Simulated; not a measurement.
## Sn: band-structure calculation

System: Sn (2 atoms in the cell).
Method: DFT, PBE, PAW with the program's default frozen-core files, scalar-relativistic, no spin polarisation.

The structure derives from an entry of the Crystallography Open Database. It belongs to a series of runs on one base structure; here: PAW files in place of LAPW. Figures and captions count atoms from 1; the log counts them from 0 in places.

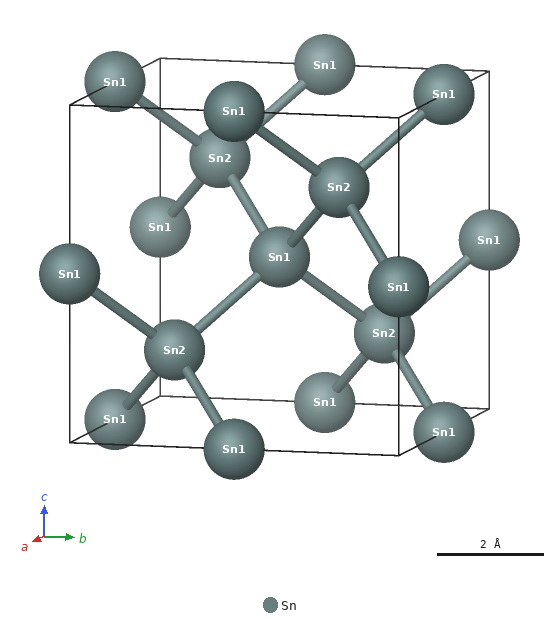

Figure 1. The structure (ball-and-stick view of the cell 4 times as large as that of the calculation, set on its symmetry axes, seen slightly off an axis; atoms are numbered from 1 in the order of the input). Near neighbours in the crystal (not all of them lie inside the picture): Sn has 4 Sn at 2.81 Å.

### Results in brief

| quantity | value |
| --- | --- |
| outcome | converged |
| space group (tolerance 0.01 Å) | Fd-3m (227) |
| electrons treated | 28 |
| free energy | −12048.3715 eV |
| Fermi energy | 7.804 eV |
| pressure | 3.20 GPa |
| field gradient V_zz (10²¹ V/m²) | zero at all sites |
| electronic character | metal |
| largest force (length of the vector) | under 0.001 eV/Å |
| hardware | 1 thread of an Arm (aarch64) CPU, shared host |
| wall time | 21 s |
| peak memory | 0.37 GiB |

Warnings of the run: the field gradients leave out spin–orbit coupling.

### The input
```yaml
crystal:
  lattice:
    - [0.0, 3.2456, 3.2456]
    - [3.2456, 0.0, 3.2456]
    - [3.2456, 3.2456, 0.0]
  atoms:
    - { symbol: Sn, position: [0.5, 0.5, 0.5] }
    - { symbol: Sn, position: [0.75, 0.75, 0.75] }
kpoints:
  mp_grid: { grid: [9, 9, 9] }
  band_path:
    path:
      - [0.0, 0.0, 0.0]
      - [0.5, 0.0, 0.5]
      - [0.625, 0.25, 0.625]
      - [0.375, 0.375, 0.75]
      - [0.0, 0.0, 0.0]
      - [0.5, 0.5, 0.5]
      - [0.5, 0.25, 0.75]
      - [0.5, 0.0, 0.5]
    npoints: 14
scf:
  occupations: { method: fermi_dirac, width: 0.03 }
hamiltonian:
  xc: pbe
  pseudopotentials: { kind: paw }
output:
  forces: true
  stress: true
  eigenvalues: true
  efg: { contact_densities: true }
  populations: true
  bader: true
  dos: { projected: true, de: 0.2, e_range: [-14, 8] }
  write_density: true
  write_potential: true
  elf: true
  volumetric_format: npy
```

Launched with:
```bash
dft run input.yaml --threads 1 --pin off --max-ram 2048MiB --backend cpu --events-out ev --progress --plain --runs-dir out
```

### The program's output
```
Sn: output.efg is read without spin–orbit coupling, which moves field gradients at and beside such atoms by some per cent and up to a factor of two; PAW files take it under magnetization.noncollinear and magnetization.spin_orbit
Engine: dft, aarch64-unknown-linux-gnu
Pseudopotentials: kind: paw
Pseudopotential: Sn, paw, valence charge 14, recommended cutoff 420 eV (normal), Sn.paw
Functional definition: PBE
  parameter kappa = 0.804
  parameter beta = 0.06672455060314922
  exchange = pbe_x(kappa = kappa, mu = beta*pi^2/3)
  correlation = pbe_c(beta = beta)
Crystal: 2 atoms, lattice volume = 68.378 Å³
Basis set: ecut = 420 eV, 1363 PW (Γ), exchange–correlation on 64×64×64 points (8 copies of the dense FFT grid, shifted against one another)
Bands: 18, of which v1, the nominal top of the filled ones, is band 14 counted from 1 (13 counted from 0)
Symmetry: 48 space group operations
Space group: Fd-3m (ITA 227), of the structure as read, at distance tolerance 4.1e-5 Å
k-points: 35 of 729
Non-local potential: Sn, projectors of the file, l = 0: 2, l = 1: 2, l = 2: 2, l = 3: 2
PAW form: soft (Blöchl's): semilocal exchange-correlation on the pseudo side does not see the compensation charge
PAW one-centre angular grid: Sn, 590 points (default); XC on 64 Gauss nodes
Initial density: superposition of atomic densities (neutral atoms: chi_scale 0, normalization atom), corrected by the library's trained network
Initial wavefunctions: pseudopotential atomic-orbital guess
Functional: x = pbe(κ = 0.804, μ = 0.2195149727645171), c = pbe(β = 0.06672455060314922)
SCF iter   1: F=—  HF=-12048.372355 eV  |F-HF|=—  |Δ(HF+E_count)|=         —  Δρ=7.00e-4  dr2=3.98e-4  ethr=1.77e-3  ⟨swp⟩=6.1  Hψ=3402  notcnv=0
preconditioner: auto → none  [insulator: Δε(μ)=0.165 eV  Ē_g=20.148 eV  σ=0.030 eV  W_gap=0.72  n_scr=14 (ndim 8)  ℏωp=23.8 eV  f_vac=0.094  D(μ)=0.17/eV (n_scr^D=0)  ε∞_Penn≈2.4]
SCF iter   2: F=—  HF=-12048.371389 eV  |F-HF|=—  |Δ(HF+E_count)|=   9.66e-4  Δρ=4.20e-4  dr2=1.70e-4  ethr=1.42e-6  ⟨swp⟩=2.0  Hψ=1473  notcnv=0
SCF iter   3: F=—  HF=-12048.371486 eV  |F-HF|=—  |Δ(HF+E_count)|=   9.61e-5  Δρ=1.37e-4  dr2=1.10e-5  ethr=6.06e-7  ⟨swp⟩=2.0  Hψ=1122  notcnv=0
SCF iter   4: F=—  HF=-12048.371526 eV  |F-HF|=—  |Δ(HF+E_count)|=   4.01e-5  Δρ=5.97e-5  dr2=2.21e-6  ethr=3.92e-8  ⟨swp⟩=2.0  Hψ=770  notcnv=0
iter 5 did not close the SCF: its close was put off for the readings that it lacked (scf_convergence_deferred on its scf_iter line)
SCF iter   5: F=-12048.371528 eV  HF=-12048.371528 eV  |F-HF|=8.28e-9  |Δ(HF+E_count)|=   2.75e-6  Δρ=4.94e-6  dr2=1.47e-8  ethr=7.88e-9  ⟨swp⟩=2.0  Hψ=1120  notcnv=0
SCF iter   6: F=-12048.371528 eV  HF=-12048.371528 eV  |F-HF|=3.67e-10  |Δ(HF+E_count)|=   1.83e-8  Δρ=1.05e-6  dr2=4.51e-10  ethr=5.26e-11  ⟨swp⟩=6.1  Hψ=3638  notcnv=0
SCF 1 converged in 6 iterations: F = -12048.371528 eV  dr2 = 4.51e-10
  greatest PAW one-centre occupation: 0.990 electrons in one spin orbital (limit 2), on the Sn atom at site 1 (counted from 0), in its partial waves of l = 2
NSCF: frozen V_eff on 99 k-points
SCF converged after 6 iterations
Free energy (F): -12048.371528 eV
Harris-Foulkes:  -12048.371528 eV  (|F-HF|=3.67e-10)
Internal energy: -12048.370984 eV  (E = F + TS)
E sigma→0 (E₀):  -12048.371256 eV
Entropy (-TS):   -0.000545 eV (-0.272 meV/atom)
Fermi energy:    7.804009 eV
--- Per-component energies (eV) ---
  E_band       = -248.158750
  E_kinetic    = 374.995804
  E_local      = -2302.332142  (includes V_loc(G=0)·N_el)
  E_nonlocal   = -63.866983
  E_hartree    = 1325.179691
  E_xc         = -764.181966
  E_vxc        = -191.196062  (∫ρ·V_xc dr)
  E_paw        = -8276.021485  (= ΣΔE_a)
  E_vpaw       = -716.117546  (= ΣTr[D̂ρ^β])
  E_aug_tail   = -0.000001  (compensation charges beyond the density's cutoff)
  E_ewald      = -2342.143901
  E_smearing   = -0.000545  (= −TS)
  E_closure    = -0.000000  (closes the sum)
  Σ components = -12048.371528   (vs F -12048.371528, Δ=0.00e0)
--- Forces (eV/Å), atoms counted from 1 ---
  atom   1  Sn     0.00000000    -0.00000000     0.00000000
  atom   2  Sn     0.00000000    -0.00000000     0.00000000
  max |Σ_I F_I| component: 2.78e-17 eV/Å
--- Stress (GPa, compression-positive) ---
        3.196065       0.000000      -0.000000
        0.000000       3.196065      -0.000000
       -0.000000       0.000000       3.196065
  P = ⅓ Tr σ = 3.1961 GPa (31.961 kbar)
--- PAW observables at the nuclei: V_zz in 10²¹ V/m², potentials from the cell's mean, atoms counted from 1 ---
  atom   1  Sn V_zz =    -0.000000   η = 0.0000   by run symmetry: forbidden
            electrostatic potential = -8170.993227 V   contact ρ = 1236370.991506 e/Å³
  atom   2  Sn V_zz =    -0.000000   η = 0.0000   by run symmetry: forbidden
            electrostatic potential = -8170.993227 V   contact ρ = 1236370.991506 e/Å³
--- Band table (eV; the first three rows and the last of 35) ---
  k-point 0: bands = ["-13.8631", "-13.8631", "-13.8631", "-13.8037", "-13.8037", "-13.4945", "-13.4945", "-13.4945", "-13.4859", "-13.4859", "-2.7783", "7.1819", "7.9070", "7.9070", "7.9070", "9.9816", "9.9816", "9.9816"]
  k-point 1: bands = ["-13.8721", "-13.8721", "-13.8601", "-13.7912", "-13.7912", "-13.5139", "-13.5139", "-13.4983", "-13.4686", "-13.4686", "-2.6589", "5.8650", "7.6735", "7.6735", "8.4112", "10.2816", "10.2816", "10.5264"]
  k-point 2: bands = ["-13.8858", "-13.8858", "-13.8523", "-13.7691", "-13.7691", "-13.5346", "-13.5346", "-13.5080", "-13.4529", "-13.4529", "-2.3104", "4.1903", "7.2538", "7.2538", "8.2518", "10.7868", "10.7868", "11.9342"]
  k-point 34: bands = ["-13.9333", "-13.9271", "-13.7496", "-13.6965", "-13.6748", "-13.6305", "-13.6273", "-13.5852", "-13.4059", "-13.3998", "-0.0801", "0.8312", "4.6226", "5.1030", "10.8771", "10.9808", "11.6370", "12.8796"]
--- Löwdin populations: 2 sites ---
  site symbol       q [e]
     0     Sn     13.9747
     1     Sn     13.9747
  spilling = 0.001805 (of n_electrons = 28.000000)
--- Bader charges: 2 sites ---
  site symbol  charge [e]  shift [e]
     0     Sn      0.0000     0.0000
     1     Sn      0.0000     0.0000
  estimated error of the sums over rays = 6.4e-5 e
```

### File bader_charges.tsv
```
# site	symbol	x_ang	y_ang	z_ang	partial_charge_e	electrons	volume_ang3	relative_density_drop	shared_charge_e	partial_wave_shift_e
# quadrature_error_electrons = 6.4e-5
0	Sn	3.2456	3.2456	3.2456	0.00000	50.00000	34.19	-	0.00000	0.00000
1	Sn	4.8684	4.8684	4.8684	0.00000	50.00000	34.19	-	0.00000	0.00000
```

### File dos.tsv
```
# E-E_F[eV]	g_bin_mean(E)[states/eV]	N(E)
# format = dft-dos/2
# fermi_ev = 7.804009
# fermi_mp_grid = 9 9 9
# fermi_mp_shift = 0 0 0
# tetrahedron_fermi_ev = 7.865593
# g_bin_mean(E): the states in a bin one row spacing wide, centred on E, divided by that spacing. States that the method places at a single energy (under output.dos.method: tetrahedron, those of a tetrahedron whose four corners have one energy) are counted whole in the row whose bin holds that energy (on the edge of two bins, in the lower row). The sum of g_bin_mean over a run of rows, times the row spacing, is the number of states from half a spacing under the first of them to half a spacing over the last (a plain sum, not the trapezoid rule).
-14.000000	0.000000e0	2.000000e1
-13.800000	0.000000e0	2.000000e1
-13.600000	0.000000e0	2.000000e1
-13.400000	0.000000e0	2.000000e1
-13.200000	0.000000e0	2.000000e1
-13.000000	0.000000e0	2.000000e1
-12.800000	0.000000e0	2.000000e1
-12.600000	0.000000e0	2.000000e1
-12.400000	0.000000e0	2.000000e1
-12.200000	0.000000e0	2.000000e1
-12.000000	0.000000e0	2.000000e1
-11.800000	0.000000e0	2.000000e1
-11.600000	0.000000e0	2.000000e1
-11.400000	0.000000e0	2.000000e1
-11.200000	0.000000e0	2.000000e1
-11.000000	0.000000e0	2.000000e1
-10.800000	0.000000e0	2.000000e1
-10.600000	1.341289e-2	2.000000e1
-10.400000	2.024218e-1	2.001990e1
-10.200000	3.310682e-1	2.007408e1
-10.000000	4.205626e-1	2.014888e1
-9.800000	5.159253e-1	2.024314e1
-9.600000	6.009907e-1	2.035440e1
-9.400000	7.075544e-1	2.048476e1
-9.200000	8.434695e-1	2.063826e1
-9.000000	1.133937e0	2.083169e1
-8.800000	1.193332e0	2.107219e1
-8.600000	1.046307e0	2.130064e1
-8.400000	9.406821e-1	2.149872e1
-8.200000	8.153946e-1	2.167476e1
-8.000000	7.105185e-1	2.182674e1
-7.800000	4.870348e-1	2.196280e1
-7.600000	3.738840e-2	2.199956e1
-7.400000	1.137221e-2	2.200000e1
-7.200000	1.748241e-1	2.201159e1
-7.000000	6.210916e-1	2.209230e1
-6.800000	6.993186e-1	2.222899e1
-6.600000	8.293193e-1	2.238057e1
-6.400000	1.012487e0	2.256225e1
-6.200000	1.320744e0	2.281631e1
-6.000000	8.381251e-1	2.302435e1
-5.800000	6.645215e-1	2.317082e1
-5.600000	5.612073e-1	2.329281e1
-5.400000	4.706011e-1	2.339594e1
-5.200000	3.893595e-1	2.348120e1
-5.000000	3.450699e-1	2.355399e1
-4.800000	3.100174e-1	2.361948e1
-4.600000	2.718345e-1	2.367779e1
-4.400000	2.341124e-1	2.372828e1
-4.200000	1.933671e-1	2.377113e1
-4.000000	1.710087e-1	2.380698e1
-3.800000	1.549762e-1	2.383957e1
-3.600000	1.389115e-1	2.386899e1
-3.400000	2.588765e-1	2.389555e1
-3.200000	1.767736e0	2.409175e1
-3.000000	1.463278e0	2.444081e1
-2.800000	1.324555e0	2.471126e1
-2.600000	1.602282e0	2.499345e1
-2.400000	1.850225e0	2.534191e1
-2.200000	1.888857e0	2.572476e1
-2.000000	1.813368e0	2.609853e1
-1.800000	1.662400e0	2.644597e1
-1.600000	1.606315e0	2.677059e1
-1.400000	1.512553e0	2.708436e1
-1.200000	1.390878e0	2.737927e1
-1.000000	9.450613e-1	2.761552e1
-0.800000	6.259756e-1	2.776792e1
-0.600000	4.124554e-1	2.787119e1
-0.400000	2.587800e-1	2.793598e1
-0.200000	1.763986e-1	2.797922e1
0.000000	2.906943e-2	2.799928e1
0.200000	3.231898e-2	2.800213e1
0.400000	1.040495e-1	2.801493e1
0.600000	2.164393e-1	2.804576e1
0.800000	4.707755e-1	2.810811e1
1.000000	8.611142e-1	2.823878e1
1.200000	1.492002e0	2.846734e1
1.400000	2.244875e0	2.885136e1
1.600000	2.100652e0	2.930478e1
1.800000	1.771862e0	2.968758e1
2.000000	1.167132e0	2.997848e1
2.200000	1.125369e0	3.021148e1
2.400000	9.315964e-1	3.040984e1
2.600000	9.580140e-1	3.059823e1
2.800000	1.178848e0	3.080248e1
3.000000	1.935398e0	3.109750e1
3.200000	2.177567e0	3.156015e1
3.400000	1.678504e0	3.192573e1
3.600000	1.351911e0	3.223690e1
3.800000	1.125285e0	3.247001e1
4.000000	1.661439e0	3.273339e1
4.200000	1.859946e0	3.310489e1
4.400000	1.711170e0	3.347166e1
4.600000	1.302467e0	3.376902e1
4.800000	1.061097e0	3.400292e1
5.000000	1.103765e0	3.420016e1
5.200000	2.014406e0	3.451452e1
5.400000	1.888805e0	3.493288e1
5.600000	1.400917e0	3.525403e1
5.800000	9.639072e-1	3.548976e1
6.000000	6.198757e-1	3.565044e1
6.200000	4.248620e-1	3.574660e1
6.400000	3.326531e-1	3.582347e1
6.600000	2.404198e-1	3.588008e1
6.800000	1.750102e-1	3.592096e1
7.000000	1.454860e-1	3.595193e1
7.200000	1.268453e-1	3.597989e1
7.400000	4.188415e-2	3.599916e1
7.600000	0.000000e0	3.600000e1
7.800000	0.000000e0	3.600000e1
8.000000	0.000000e0	3.600000e1
```

### File populations.tsv
```
# site	symbol	l	j	q
# orbitals = lowdin
# n_electrons = 28.000000
# spilling = 0.001805
0	Sn	0_5S	-	1.387976
0	Sn	1_5P	-	2.596821
0	Sn	2_4D	-	9.989927
1	Sn	0_5S	-	1.387976
1	Sn	1_5P	-	2.596821
1	Sn	2_4D	-	9.989927
```

### File rho_z.tsv
```
# z_ang	rho[e/angstrom^3]
# format = dft-planar-average/11
# lattice	0.000000000	3.245600000	3.245600000
# lattice	3.245600000	0.000000000	3.245600000
# lattice	3.245600000	3.245600000	0.000000000
# sites	2
# site	50	3.245600000	3.245600000	3.245600000
# site	50	4.868400000	4.868400000	4.868400000
0.000000	1.033345e-1
0.143437	8.664827e-2
0.286873	7.680844e-2
0.430310	7.155649e-2
0.573746	6.989915e-2
0.717183	7.155649e-2
0.860620	7.680844e-2
1.004056	8.664827e-2
1.147493	1.033345e-1
1.290929	1.312783e-1
1.434366	1.775350e-1
1.577803	2.505448e-1
1.721239	3.558792e-1
1.864676	4.893318e-1
2.008113	6.311624e-1
2.151549	7.484604e-1
2.294986	8.096156e-1
2.438422	8.040435e-1
2.581859	7.518543e-1
2.725296	6.940546e-1
2.868732	6.695582e-1
3.012169	6.940546e-1
3.155605	7.518543e-1
3.299042	8.040435e-1
3.442479	8.096156e-1
3.585915	7.484604e-1
3.729352	6.311624e-1
3.872788	4.893318e-1
4.016225	3.558792e-1
4.159662	2.505448e-1
4.303098	1.775350e-1
4.446535	1.312783e-1
```

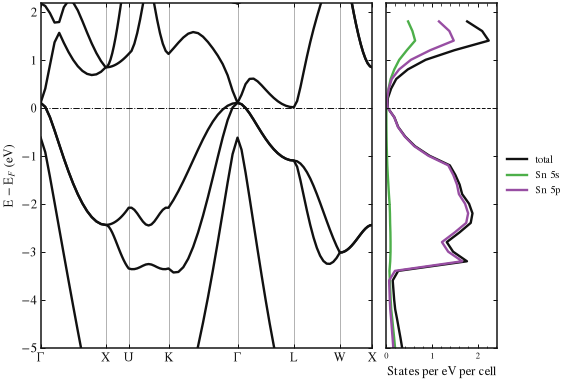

Figure 2. Band structure along Γ–X–U–K–Γ–L–W–X and density of states (projected on Löwdin-orthogonalised atomic shells), with energies from the Fermi level. Bands cross the Fermi level: a metal at this level of theory.

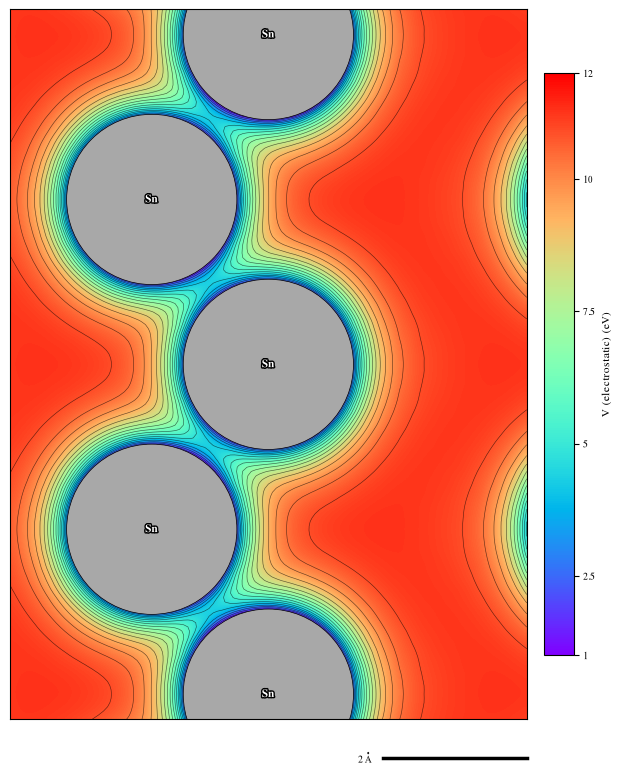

Figure 3. Electrostatic potential (local pseudopotential plus Hartree) felt by an electron on the (110) plane of the conventional cell. Grey discs, where drawn, cover atomic cores. The section cuts through Sn sites. Outside the cores the potential energy rises away from the atoms and is highest about 2.8 Å from the nearest atoms; outside the discs it spans about 10 eV, and its zero is arbitrary. The plotted fields are those of the smooth pseudo-waves, so they aren't physical inside the PAW spheres.

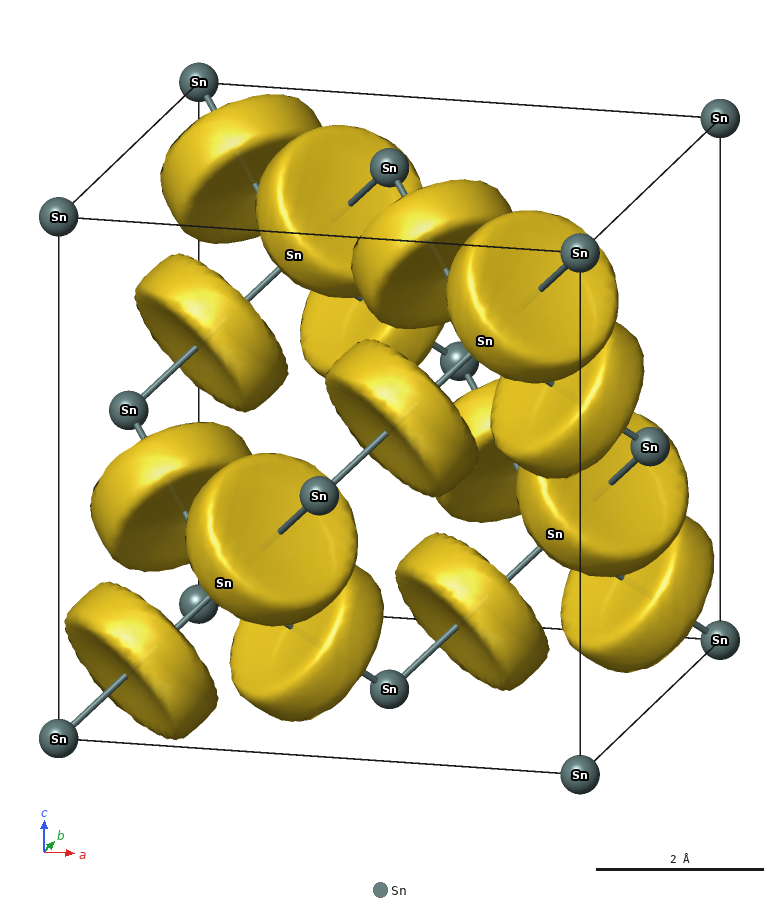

Figure 4. Isosurface of the electron localisation function at 0.45 (yellow), seen slightly off an axis. Core shells and regions of very low density are left out. Sticks mark near contacts. The outline is the cell set on symmetry axes. Along the contacts the grid gives the following. Sn–Sn (2.81 Å): the ELF peaks at about 0.65 between the atoms.
